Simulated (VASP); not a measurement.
**Electronic-structure run, with input and output: SnO2 (part 2 of 3)**

Continued. System: SnO2 (P4₂/mnm, 6 atoms in the cell). Method: Kohn-Sham DFT of a periodic cell, r2SCAN, spin-orbit coupling, VASP PAW PBE potentials, recommended, no spin polarisation (VASP 6.6.1); cutoff 520 eV, 4×4×6 k-mesh, Gaussian smearing of 0.02 eV. The structure derives from an entry of the Crystallography Open Database.

Geometry of the input (Å; fractional positions):
```
4.7380  0.0000  0.0000
0.0000  4.7380  0.0000
0.0000  0.0000  3.1865
Sn 0.5000  0.5000  0.5000
Sn 0.0000  0.0000  0.0000
O  0.8071  0.1929  0.5000
O  0.6929  0.6929  0.0000
O  0.1929  0.8071  0.5000
O  0.3071  0.3071  0.0000
```

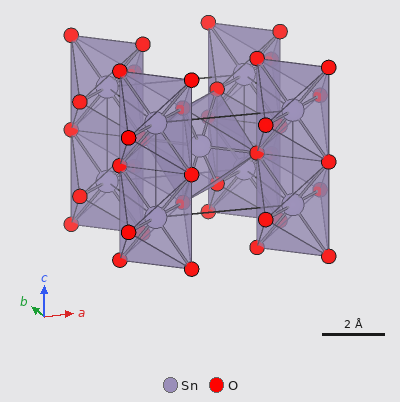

*The structure (polyhedral view of the cell of the calculation, seen slightly off an axis; polyhedra are completed across the faces of the cell).*

**Parts of OUTCAR, continued**
```
 k-point     3 :       0.5000    0.0000    0.0000
  band No.  band energies     occupation
      1     -15.8071      1.00000
      2     -15.8071      1.00000
      3     -15.8071      1.00000
      4     -15.8071      1.00000
      5     -15.3188      1.00000
      6     -15.3188      1.00000
      7     -15.3188      1.00000
      8     -15.3188      1.00000
      9     -14.5861      1.00000
     10     -14.5861      1.00000
     11     -14.5861      1.00000
     12     -14.5861      1.00000
     13     -14.3543      1.00000
     14     -14.3543      1.00000
     15     -14.3543      1.00000
     16     -14.3543      1.00000
     17     -14.1402      1.00000
     18     -14.1402      1.00000
     19     -14.1402      1.00000
     20     -14.1402      1.00000
     21     -13.3320      1.00000
     22     -13.3320      1.00000
     23     -13.3320      1.00000
     24     -13.3320      1.00000
     25     -11.1241      1.00000
     26     -11.1241      1.00000
     27     -11.1241      1.00000
     28     -11.1241      1.00000
     29      -0.7876      1.00000
     30      -0.7876      1.00000
     31      -0.7876      1.00000
     32      -0.7876      1.00000
     33       2.5874      1.00000
     34       2.5874      1.00000
     35       2.5874      1.00000
     36       2.5874      1.00000
     37       2.7736      1.00000
     38       2.7736      1.00000
     39       2.7736      1.00000
     40       2.7736      1.00000
     41       3.7493      1.00000
     42       3.7493      1.00000
     43       3.7493      1.00000
     44       3.7493      1.00000
     45       4.5528      1.00000
     46       4.5528      1.00000
     47       4.5528      1.00000
     48       4.5528      1.00000
     49       5.0743      1.00000
     50       5.0743      1.00000
     51       5.0743      1.00000
     52       5.0743      1.00000
     53      10.8746      0.00000
     54      10.8746      0.00000
     55      10.8746      0.00000
     56      10.8746      0.00000
     57      13.5700      0.00000
     58      13.5700      0.00000
     59      13.5700      0.00000
     60      13.5700      0.00000
     61      17.6894      0.00000
     62      17.6894      0.00000
     63      17.6894      0.00000
     64      17.6894      0.00000

 k-point     4 :       0.2500    0.2500    0.0000
  band No.  band energies     occupation
      1     -16.0165      1.00000
      2     -16.0165      1.00000
      3     -15.6392      1.00000
      4     -15.6392      1.00000
      5     -15.3202      1.00000
      6     -15.3202      1.00000
      7     -15.3055      1.00000
      8     -15.3055      1.00000
      9     -14.6027      1.00000
     10     -14.6027      1.00000
     11     -14.5841      1.00000
     12     -14.5841      1.00000
     13     -14.3575      1.00000
     14     -14.3575      1.00000
     15     -14.3293      1.00000
     16     -14.3293      1.00000
     17     -14.1398      1.00000
     18     -14.1398      1.00000
     19     -14.1289      1.00000
     20     -14.1289      1.00000
     21     -13.5981      1.00000
     22     -13.5981      1.00000
     23     -12.4190      1.00000
     24     -12.4190      1.00000
     25     -12.1828      1.00000
     26     -12.1828      1.00000
     27     -10.7573      1.00000
     28     -10.7573      1.00000
     29      -1.4802      1.00000
     30      -1.4802      1.00000
     31       0.7490      1.00000
     32       0.7490      1.00000
     33       1.6819      1.00000
     34       1.6819      1.00000
     35       2.1590      1.00000
     36       2.1590      1.00000
     37       3.1020      1.00000
     38       3.1020      1.00000
     39       3.1656      1.00000
     40       3.1656      1.00000
     41       3.4619      1.00000
     42       3.4619      1.00000
     43       4.1071      1.00000
     44       4.1071      1.00000
     45       4.4696      1.00000
     46       4.4696      1.00000
     47       4.5542      1.00000
     48       4.5542      1.00000
     49       4.8661      1.00000
     50       4.8661      1.00000
     51       5.2264      1.00000
     52       5.2264      1.00000
     53       9.7353      0.00000
     54       9.7353      0.00000
     55      11.8956      0.00000
     56      11.8956      0.00000
     57      13.4310      0.00000
     58      13.4310      0.00000
     59      13.5778      0.00000
     60      13.5778      0.00000
     61      17.3018      0.00000
     62      17.3018      0.00000
     63      18.0654      0.00000
     64      18.0654      0.00000

 k-point     5 :       0.5000    0.2500    0.0000
  band No.  band energies     occupation
      1     -15.8589      1.00000
      2     -15.8589      1.00000
      3     -15.8589      1.00000
      4     -15.8589      1.00000
      5     -15.3158      1.00000
      6     -15.3158      1.00000
      7     -15.3158      1.00000
      8     -15.3158      1.00000
      9     -14.5990      1.00000
     10     -14.5990      1.00000
     11     -14.5990      1.00000
     12     -14.5990      1.00000
     13     -14.3376      1.00000
     14     -14.3376      1.00000
     15     -14.3376      1.00000
     16     -14.3376      1.00000
     17     -14.1321      1.00000
     18     -14.1321      1.00000
     19     -14.1321      1.00000
     20     -14.1321      1.00000
     21     -13.0396      1.00000
     22     -13.0396      1.00000
     23     -13.0396      1.00000
     24     -13.0396      1.00000
     25     -11.4697      1.00000
     26     -11.4697      1.00000
     27     -11.4697      1.00000
     28     -11.4697      1.00000
     29      -0.3384      1.00000
     30      -0.3384      1.00000
     31      -0.3384      1.00000
     32      -0.3384      1.00000
     33       2.3911      1.00000
     34       2.3911      1.00000
     35       2.3911      1.00000
     36       2.3911      1.00000
     37       2.6357      1.00000
     38       2.6357      1.00000
     39       2.6357      1.00000
     40       2.6357      1.00000
     41       3.7451      1.00000
     42       3.7451      1.00000
     43       3.7451      1.00000
     44       3.7451      1.00000
     45       4.4926      1.00000
     46       4.4926      1.00000
     47       4.4926      1.00000
     48       4.4926      1.00000
     49       4.9242      1.00000
     50       4.9242      1.00000
     51       4.9242      1.00000
     52       4.9242      1.00000
     53      11.0821      0.00000
     54      11.0821      0.00000
     55      11.0821      0.00000
     56      11.0821      0.00000
     57      13.7984      0.00000
     58      13.7984      0.00000
     59      13.7984      0.00000
     60      13.7984      0.00000
     61      17.6226      0.00000
     62      17.6226      0.00000
     63      17.6226      0.00000
     64      17.6226      0.00000

 [... the levels of 18 k-points are left out ...]

 k-point    24 :       0.5000    0.5000    0.5000
  band No.  band energies     occupation
      1     -15.9284      1.00000
      2     -15.9284      1.00000
      3     -15.9284      1.00000
      4     -15.9284      1.00000
      5     -15.4834      1.00000
      6     -15.4834      1.00000
      7     -15.4834      1.00000
      8     -15.4834      1.00000
      9     -14.5915      1.00000
     10     -14.5915      1.00000
     11     -14.5915      1.00000
     12     -14.5915      1.00000
     13     -14.4758      1.00000
     14     -14.4758      1.00000
     15     -14.4758      1.00000
     16     -14.4758      1.00000
     17     -14.1010      1.00000
     18     -14.1010      1.00000
     19     -14.1010      1.00000
     20     -14.1010      1.00000
     21     -12.1707      1.00000
     22     -12.1707      1.00000
     23     -12.1707      1.00000
     24     -12.1707      1.00000
     25     -10.7065      1.00000
     26     -10.7065      1.00000
     27     -10.7065      1.00000
     28     -10.7065      1.00000
     29      -2.2141      1.00000
     30      -2.2141      1.00000
     31      -2.2141      1.00000
     32      -2.2141      1.00000
     33       0.6598      1.00000
     34       0.6598      1.00000
     35       0.6598      1.00000
     36       0.6598      1.00000
     37       3.2081      1.00000
     38       3.2081      1.00000
     39       3.2081      1.00000
     40       3.2081      1.00000
     41       3.3363      1.00000
     42       3.3363      1.00000
     43       3.3364      1.00000
     44       3.3364      1.00000
     45       4.7267      1.00000
     46       4.7267      1.00000
     47       4.7267      1.00000
     48       4.7267      1.00000
     49       4.8429      1.00000
     50       4.8429      1.00000
     51       4.8429      1.00000
     52       4.8429      1.00000
     53      11.4595      0.00000
     54      11.4595      0.00000
     55      11.4595      0.00000
     56      11.4595      0.00000
     57      15.3848      0.00000
     58      15.3848      0.00000
     59      15.3848      0.00000
     60      15.3848      0.00000
     61      17.7135      0.00000
     62      17.7135      0.00000
     63      17.7135      0.00000
     64      17.7135      0.00000
 [bands above 64 left out]

------------------------ aborting loop because EDIFF is reached ----------------------------------------

  FORCE on cell =-STRESS in cart. coord.  units (eV):
  Direction    XX          YY          ZZ          XY          YZ          ZX
  --------------------------------------------------------------------------------------
  -------------------------------------------------------------------------------------
  Total        1.7169130      1.7169130      2.5268148      0.0000000      0.0000000      0.0000000
  in kB       38.4551780     38.4551780     56.5952459      0.0000000      0.0000000      0.0000000
  external PRESSURE =      44.5018673 kB  Pullay stress =       0.0000000 kB

 VOLUME and BASIS-vectors are now :
 -----------------------------------------------------------------------------
  energy-cutoff  :      520.00
  volume of cell :       71.53
      direct lattice vectors                 reciprocal lattice vectors
     4.738000000  0.000000000  0.000000000     0.211059519  0.000000000  0.000000000
     0.000000000  4.738000000  0.000000000     0.000000000  0.211059519  0.000000000
     0.000000000  0.000000000  3.186500000     0.000000000  0.000000000  0.313823945

 POSITION                                       TOTAL-FORCE (eV/Angst)
 -----------------------------------------------------------------------------------
      2.36900      2.36900      1.59325         0.000000      0.000000      0.000000
      0.00000      0.00000      0.00000         0.000000      0.000000      0.000000
      3.82404      0.91396      1.59325        -0.194577      0.194577     -0.000000
      3.28296      3.28296      0.00000         0.194577      0.194577      0.000000
      0.91396      3.82404      1.59325         0.194577     -0.194577      0.000000
      1.45504      1.45504      0.00000        -0.194577     -0.194577      0.000000
 -----------------------------------------------------------------------------------
    total drift:                               -0.000000      0.000000      0.000000

  FREE ENERGIE OF THE ION-ELECTRON SYSTEM (eV)
  ---------------------------------------------------
  free  energy   TOTEN  =       -84.6732938468 eV

  energy  without entropy=      -84.6732938468  energy(sigma->0) =      -84.67329385

 Spin-Orbit-Coupling matrix elements

 Ion:    1  E_soc:     -0.0680935
 l=   1
     0.0000000    -0.0058879    -0.0057728
    -0.0058879     0.0000000    -0.0058879
    -0.0057728    -0.0058879     0.0000000
 l=   2
     0.0000000    -0.0010769     0.0000000    -0.0010769    -0.0044268
    -0.0010769     0.0000000    -0.0032987    -0.0010892    -0.0011154
     0.0000000    -0.0032987     0.0000000    -0.0032987     0.0000000
    -0.0010769    -0.0010892    -0.0032987     0.0000000    -0.0011154
    -0.0044268    -0.0011154     0.0000000    -0.0011154     0.0000000
 l=   3
     0.0000000     0.0000000     0.0000000     0.0000000     0.0000000     0.0000000     0.0000000
     0.0000000     0.0000000     0.0000000     0.0000000     0.0000000     0.0000000     0.0000000
     0.0000000     0.0000000     0.0000000     0.0000000     0.0000000     0.0000000     0.0000000
     0.0000000     0.0000000     0.0000000     0.0000000     0.0000000     0.0000000     0.0000000
     0.0000000     0.0000000     0.0000000     0.0000000     0.0000000     0.0000000     0.0000000
     0.0000000     0.0000000     0.0000000     0.0000000     0.0000000     0.0000000     0.0000000
     0.0000000     0.0000000     0.0000000     0.0000000     0.0000000     0.0000000     0.0000000

 Ion:    2  E_soc:     -0.0680935
 l=   1
     0.0000000    -0.0058879    -0.0057728
    -0.0058879     0.0000000    -0.0058879
    -0.0057728    -0.0058879     0.0000000
 l=   2
     0.0000000    -0.0010769     0.0000000    -0.0010769    -0.0044268
    -0.0010769     0.0000000    -0.0032987    -0.0010892    -0.0011154
     0.0000000    -0.0032987     0.0000000    -0.0032987     0.0000000
    -0.0010769    -0.0010892    -0.0032987     0.0000000    -0.0011154
    -0.0044268    -0.0011154     0.0000000    -0.0011154     0.0000000
 l=   3
     0.0000000     0.0000000     0.0000000     0.0000000     0.0000000     0.0000000     0.0000000
     0.0000000     0.0000000     0.0000000     0.0000000     0.0000000     0.0000000     0.0000000
     0.0000000     0.0000000     0.0000000     0.0000000     0.0000000     0.0000000     0.0000000
     0.0000000     0.0000000     0.0000000     0.0000000     0.0000000     0.0000000     0.0000000
     0.0000000     0.0000000     0.0000000     0.0000000     0.0000000     0.0000000     0.0000000
     0.0000000     0.0000000     0.0000000     0.0000000     0.0000000     0.0000000     0.0000000
     0.0000000     0.0000000     0.0000000     0.0000000     0.0000000     0.0000000     0.0000000

 Ion:    3  E_soc:     -0.0003172
 l=   1
     0.0000000    -0.0000521    -0.0000544
    -0.0000521     0.0000000    -0.0000521
    -0.0000544    -0.0000521     0.0000000
 l=   2
     0.0000000     0.0000000     0.0000000     0.0000000     0.0000000
     0.0000000     0.0000000     0.0000000     0.0000000     0.0000000
     0.0000000     0.0000000     0.0000000     0.0000000     0.0000000
     0.0000000     0.0000000     0.0000000     0.0000000     0.0000000
     0.0000000     0.0000000     0.0000000     0.0000000     0.0000000
 l=   3
     0.0000000     0.0000000     0.0000000     0.0000000     0.0000000     0.0000000     0.0000000
     0.0000000     0.0000000     0.0000000     0.0000000     0.0000000     0.0000000     0.0000000
     0.0000000     0.0000000     0.0000000     0.0000000     0.0000000     0.0000000     0.0000000
     0.0000000     0.0000000     0.0000000     0.0000000     0.0000000     0.0000000     0.0000000
     0.0000000     0.0000000     0.0000000     0.0000000     0.0000000     0.0000000     0.0000000
     0.0000000     0.0000000     0.0000000     0.0000000     0.0000000     0.0000000     0.0000000
     0.0000000     0.0000000     0.0000000     0.0000000     0.0000000     0.0000000     0.0000000

 Ion:    4  E_soc:     -0.0003172
 l=   1
     0.0000000    -0.0000521    -0.0000544
    -0.0000521     0.0000000    -0.0000521
    -0.0000544    -0.0000521     0.0000000
 l=   2
     0.0000000     0.0000000     0.0000000     0.0000000     0.0000000
     0.0000000     0.0000000     0.0000000     0.0000000     0.0000000
     0.0000000     0.0000000     0.0000000     0.0000000     0.0000000
     0.0000000     0.0000000     0.0000000     0.0000000     0.0000000
     0.0000000     0.0000000     0.0000000     0.0000000     0.0000000
 l=   3
     0.0000000     0.0000000     0.0000000     0.0000000     0.0000000     0.0000000     0.0000000
     0.0000000     0.0000000     0.0000000     0.0000000     0.0000000     0.0000000     0.0000000
     0.0000000     0.0000000     0.0000000     0.0000000     0.0000000     0.0000000     0.0000000
     0.0000000     0.0000000     0.0000000     0.0000000     0.0000000     0.0000000     0.0000000
     0.0000000     0.0000000     0.0000000     0.0000000     0.0000000     0.0000000     0.0000000
     0.0000000     0.0000000     0.0000000     0.0000000     0.0000000     0.0000000     0.0000000
     0.0000000     0.0000000     0.0000000     0.0000000     0.0000000     0.0000000     0.0000000

 Ion:    5  E_soc:     -0.0003172
 l=   1
     0.0000000    -0.0000521    -0.0000544
    -0.0000521     0.0000000    -0.0000521
    -0.0000544    -0.0000521     0.0000000
 l=   2
     0.0000000     0.0000000     0.0000000     0.0000000     0.0000000
     0.0000000     0.0000000     0.0000000     0.0000000     0.0000000
     0.0000000     0.0000000     0.0000000     0.0000000     0.0000000
     0.0000000     0.0000000     0.0000000     0.0000000     0.0000000
     0.0000000     0.0000000     0.0000000     0.0000000     0.0000000
 l=   3
     0.0000000     0.0000000     0.0000000     0.0000000     0.0000000     0.0000000     0.0000000
     0.0000000     0.0000000     0.0000000     0.0000000     0.0000000     0.0000000     0.0000000
     0.0000000     0.0000000     0.0000000     0.0000000     0.0000000     0.0000000     0.0000000
     0.0000000     0.0000000     0.0000000     0.0000000     0.0000000     0.0000000     0.0000000
     0.0000000     0.0000000     0.0000000     0.0000000     0.0000000     0.0000000     0.0000000
     0.0000000     0.0000000     0.0000000     0.0000000     0.0000000     0.0000000     0.0000000
     0.0000000     0.0000000     0.0000000     0.0000000     0.0000000     0.0000000     0.0000000

 Ion:    6  E_soc:     -0.0003172
 l=   1
     0.0000000    -0.0000521    -0.0000544
    -0.0000521     0.0000000    -0.0000521
    -0.0000544    -0.0000521     0.0000000
 l=   2
     0.0000000     0.0000000     0.0000000     0.0000000     0.0000000
     0.0000000     0.0000000     0.0000000     0.0000000     0.0000000
     0.0000000     0.0000000     0.0000000     0.0000000     0.0000000
     0.0000000     0.0000000     0.0000000     0.0000000     0.0000000
     0.0000000     0.0000000     0.0000000     0.0000000     0.0000000
 l=   3
     0.0000000     0.0000000     0.0000000     0.0000000     0.0000000     0.0000000     0.0000000
     0.0000000     0.0000000     0.0000000     0.0000000     0.0000000     0.0000000     0.0000000
     0.0000000     0.0000000     0.0000000     0.0000000     0.0000000     0.0000000     0.0000000
     0.0000000     0.0000000     0.0000000     0.0000000     0.0000000     0.0000000     0.0000000
     0.0000000     0.0000000     0.0000000     0.0000000     0.0000000     0.0000000     0.0000000
     0.0000000     0.0000000     0.0000000     0.0000000     0.0000000     0.0000000     0.0000000
     0.0000000     0.0000000     0.0000000     0.0000000     0.0000000     0.0000000     0.0000000

 total charge

# of ion       s       p       d       tot
------------------------------------------
    1        0.833   1.127  10.397  12.357
    2        0.833   1.127  10.397  12.357
    3        1.563   3.550   0.000   5.112
    4        1.563   3.550   0.000   5.112
    5        1.563   3.550   0.000   5.112
    6        1.563   3.550   0.000   5.112
--------------------------------------------------
tot          7.918  16.452  20.795  45.164

 magnetization (x)

# of ion       s       p       d       tot
------------------------------------------
    1        0.000   0.000   0.000   0.000
    2        0.000   0.000   0.000   0.000
    3        0.000   0.000   0.000   0.000
    4        0.000   0.000   0.000   0.000
    5        0.000   0.000   0.000   0.000
    6        0.000   0.000   0.000   0.000
--------------------------------------------------
tot          0.000   0.000   0.000   0.000

 magnetization (y)

# of ion       s       p       d       tot
------------------------------------------
    1        0.000   0.000   0.000   0.000
    2        0.000   0.000   0.000   0.000
    3        0.000   0.000   0.000   0.000
    4        0.000   0.000   0.000   0.000
    5        0.000   0.000   0.000   0.000
    6        0.000   0.000   0.000   0.000
--------------------------------------------------
tot          0.000   0.000   0.000   0.000

 magnetization (z)

# of ion       s       p       d       tot
------------------------------------------
    1       -0.000  -0.000   0.000  -0.000
    2       -0.000  -0.000   0.000  -0.000
    3        0.000   0.000   0.000   0.000
    4        0.000   0.000   0.000   0.000
    5        0.000   0.000   0.000   0.000
    6        0.000   0.000   0.000   0.000
--------------------------------------------------
tot         -0.000  -0.000   0.000  -0.000
```

The command was `mpirun -np 4 vasp_ncl > vasp.out`.
